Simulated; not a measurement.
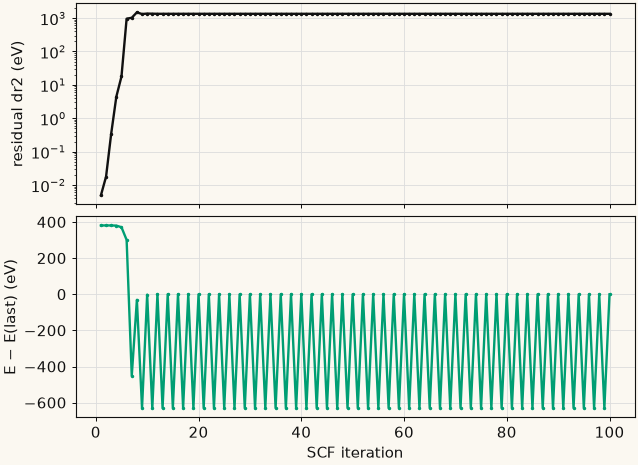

Figure. SCF iterations of a calculation: density residual dr2, Harris–Foulkes energy less its last value. YbN (Fm-3m, 2 atoms in the cell); DFT, PBE, PAW, plane waves, scalar-relativistic; cutoff 420 eV, 7×7×7 k-mesh, Fermi–Dirac smearing of 0.03 eV. The starting density is a sum of atomic densities corrected by a trained network.

The run gave up at step 100 without converging. The residual first climbs from 5 × 10⁻³. In the end the energy jumps back and forth between two values on alternate steps while the residual stays near 1.3 × 10³, so the iteration is locked in a two-step cycle. The residual starts near 5 × 10⁻³ and ends near 10³ eV. Plain linear mixing keeps no history, and a step this large overcorrects the density each time, so the error isn't damped. This run used: linear mixing, beta 0.7, Kerker. The same cell with default SCF settings converged in 7 iterations.

Of two timed runs behind this (inputs of 2 atoms; 1 unconverged or failed), the shorter lasted 1.2 s of wall time and the longer 14 s, on 2 threads of Arm Neoverse V1. The hosts were shared with other jobs. The program was a development build.
